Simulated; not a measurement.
**LaAlSi: densities and their changes**

Space group I4_1md. The cell comes from a database of computed structures, not from a measurement.

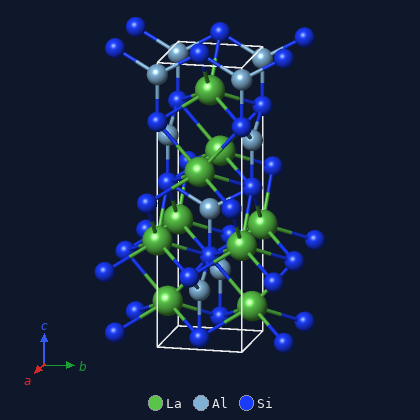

The conventional cell.

Input

```
crystal:
  lattice:
    - [0.0, -4.33375618, 0.0]
    - [4.33375618, 0.0, 0.0]
    - [-2.16687809, 2.16687809, 7.32415064]
  atoms:
    - { symbol: La, position: [0.37502555, 0.87502555, 0.7500511] }
    - { symbol: La, position: [0.62502555, 0.62502555, 0.2500511] }
    - { symbol: Al, position: [0.20826459, 0.20826459, 0.41652918] }
    - { symbol: Al, position: [0.95826459, 0.45826459, 0.91652918] }
    - { symbol: Si, position: [0.79170886, 0.29170886, 0.58341772] }
    - { symbol: Si, position: [0.04170886, 0.04170886, 0.08341772] }
basis:
  ecutwfc: 420
  fft_grid_basis: typed
kpoints:
  mp_grid: { grid: [8, 8, 8] }
hamiltonian:
  xc: pbe
  pseudopotentials: { kind: paw }
scf:
  occupations: { method: gaussian, width: 0.05 }
output:
  forces: true
  stress: true
  eigenvalues: true
  bader: true
  write_density: true
  volumetric_format: npy
  elf: true
```

Launched as:

```sh
dft run input.yaml --threads 2 --pin off --max-ram 4096MiB --backend cpu --events-out ev --progress --plain --runs-dir out
```

The picture shows the conventional cell (a = 4.33 Å, b = 4.33 Å, c = 14.65 Å, α = 90.00°, β = 90.00°, γ = 90.00°).

Level of theory: DFT PBE, scalar-relativistic, plane waves, PAW.

Core electrons are frozen (PAW), so the maps are meaningful between the atoms, not at the nuclei.

Part 1: Bonding charge

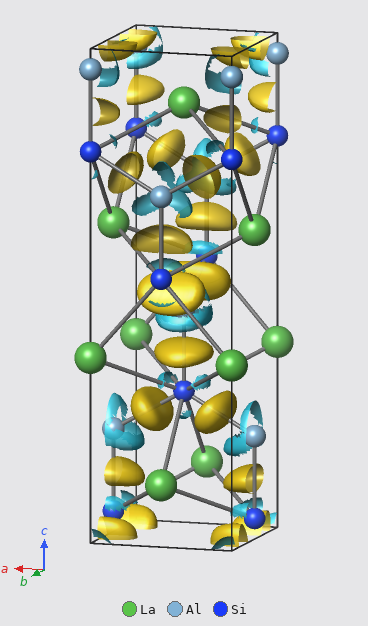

Deformation density (self-consistent density less superposed neutral spherical atoms): yellow surfaces at +0.03 and cyan ones at −0.03 e/Å³, in the conventional cell seen at an oblique angle (the regions close to the nuclei are left out). Cores are masked to 1.0 Å (La), 0.8 Å (Al) and 0.8 Å (Si).

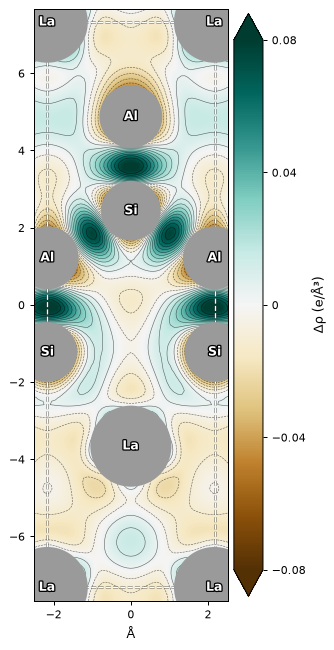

Second picture: a map on the (010) plane of the conventional cell, with grey discs over the atomic cores.

Question: Describe the bonding charge.

Answer: Al–Si (2.44 Å): Δρ is +0.09 e/Å³ at the midpoint, where it peaks: bond charge of a polar bond.
- La–Si (3.26 Å): Δρ is +0.007 e/Å³ at the midpoint, so little or no bond charge builds up halfway.
- Al–La (3.27 Å): Δρ is about zero at the midpoint.
- Over the whole cell, outside the masked cores, the largest gain, 0.09 e/Å³, lies 1.1 Å from a silicon nucleus and 1.3 Å from an aluminium one, and the largest loss lies at the edge of the masked core of Al.
- The rearranged charge, half the integral of |Δρ|, is about 0.16 e an atom.
- Bader charges: La +1.24, Al +0.93 and Si −2.17 e. Among metals such charges hang on how the charge between the atoms is shared out.

Part 2: States by energy

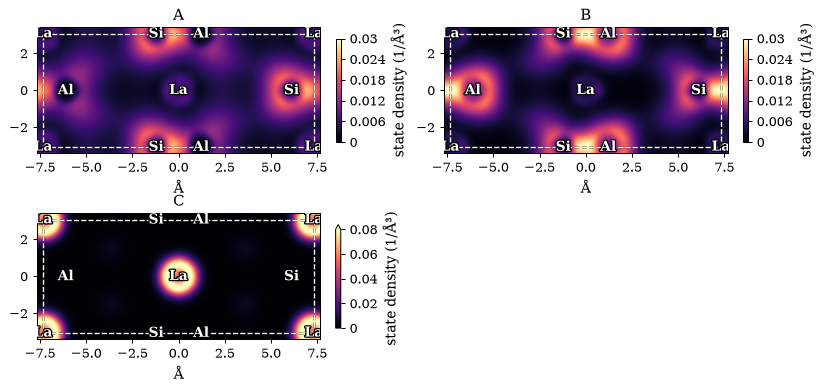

LaAlSi: densities of the states in three energy windows, on the (110) plane of the conventional cell.

Question: The windows, about the Fermi level, are −16.6 to −16.0 eV, −6.1 to −4.0 eV and −4.0 to −2.0 eV. Which panel shows which?

Answer: Panel A: −4.0 to −2.0 eV, the middle third of the occupied valence band, mainly Si 3p (45 %), Al 3p (25 %) and La 5d (15 %).
Panel B: −6.1 to −4.0 eV, the lower third of the occupied valence band, mainly Si 3p (35 %), Al 3s (25 %) and La 5d (15 %).
Panel C: −16.6 to −16.0 eV, a separate group of bands (semicore or deep states), mainly La 5p (95 %).
The characters are Löwdin shares on a minimal set of atomic orbitals. At the bottom of an sp band the diffuse p orbitals of such a set take a share of s-like charge between the atoms, so the p share there is overstated.

Part 3: Moving an atom

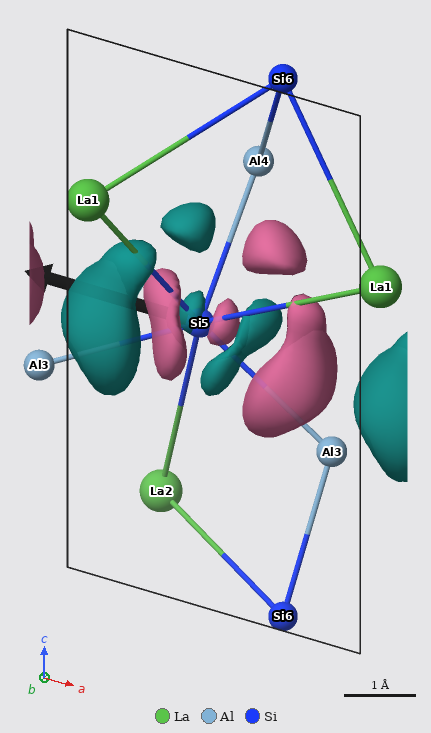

*Si5 was moved by 0.15 Å along [−1 0 0] in the axes of the cell drawn (arrow, not to scale). Change of the density less the rigid motion of the neutral atom's own density: teal surfaces at +0.006 and pink ones at −0.006 e/Å³, in the cell of the calculation (origin moved) seen along the b axis.*

Question: How do the electrons respond beyond following the atom?

Answer: About 0.11 e is rearranged in the cell. Outside the cores the largest gain, 0.03 e/Å³, lies 0.9 Å from an aluminium nucleus and 1.4 Å from a silicon one, and the largest loss, 0.02 e/Å³, lies 1.1 Å from an aluminium nucleus and 1.5 Å from a silicon one.

Question: What restoring force does the calculation give for this move?

Answer: The force on it changes by 1.31 eV/Å along the move, against it: a stiffness of about 8.8 eV/Å² for this sublattice shift.

Part 4: Taking out a sublattice

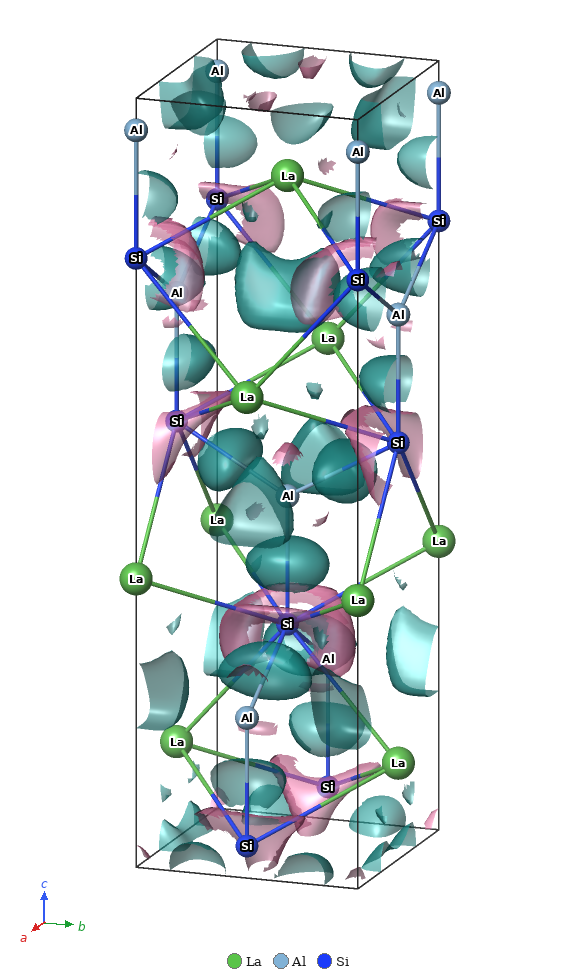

Density of the crystal less the densities of its Al sublattice and of the rest (La and Si), each computed alone with the atoms in place (the rest with spin, the Al sublattice without): teal surfaces at +0.03 and pink ones at −0.03 e/Å³, in the conventional cell seen slightly off an axis (the regions close to the nuclei are left out). Cores are masked to 1.0 Å (La), 0.8 Å (Al) and 0.8 Å (Si).

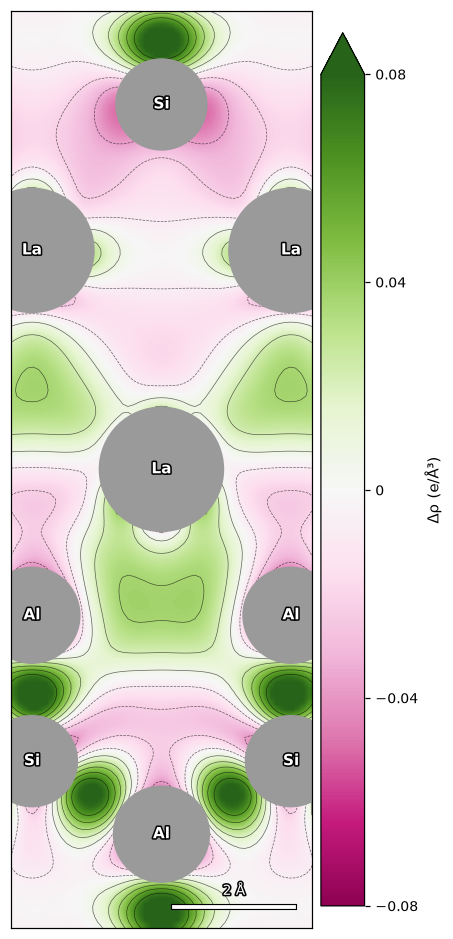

Also shown: a map on the (010) plane of the conventional cell, with grey discs over the atomic cores.

Question: What does the difference density show?

Answer: Over the whole cell, outside the masked cores, the largest gain, 0.1 e/Å³, lies 1.1 Å from a silicon nucleus and 1.3 Å from an aluminium one, and the largest loss, 0.05 e/Å³, lies 0.9 Å from a silicon nucleus.
- About 0.6 e is rearranged for each Al atom.
- By Bader's partition Al carries +0.93 e, so it gives electrons to the rest. Among metals such charges hang on how the charge between the atoms is shared out.

Question: What is E(crystal) − E(Al sublattice) − E(rest) for each Al atom?

Answer: E(crystal) − E(Al sublattice) − E(rest) is −4.1 eV for each Al atom (negative: bound). The references are the frozen sublattices, not the elements, so this isn't a formation energy. A moment in a sublattice run without spin would make it less negative.

Run times: 91 s (base cell), 22 s (state densities), 110 s (moved atom), 82 s (the rest) and 8.1 s (sublattice Al), on 2 threads of Arm Neoverse N1, on a shared host.
